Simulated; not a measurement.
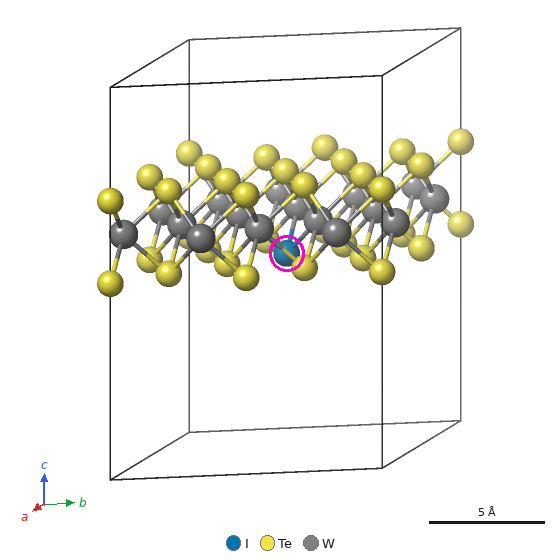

Ball-and-stick drawing of the structure, looking slightly off an axis. The parallelepiped is the supercell. The host is Te₂W, in a cell of 36 sites, and the cell is neutral. A ring marks the defect's site.

### Identify the point defect.

Iodine on a tellurium site (a substitutional impurity). It is bonded to three W in a trigonal pyramidal arrangement at about 2.6 to 2.8 Å. Not all metal-metal contacts are counted.

The cell started as a structure listed in the Materials Project, repeated into a supercell with a point defect put in. Earlier steps of the study, as a rule a relaxation of our own, may have changed the cell and positions, so they can lie some per cent off the listed ones. It was set up as input for a calculation with the program.

Cost: the PBE+D3(BJ) relaxation behind this was stopped at its time limit after 36 min of wall time on 4 threads of Intel Xeon Platinum 8488C (Sapphire Rapids). Shared machine; development build.
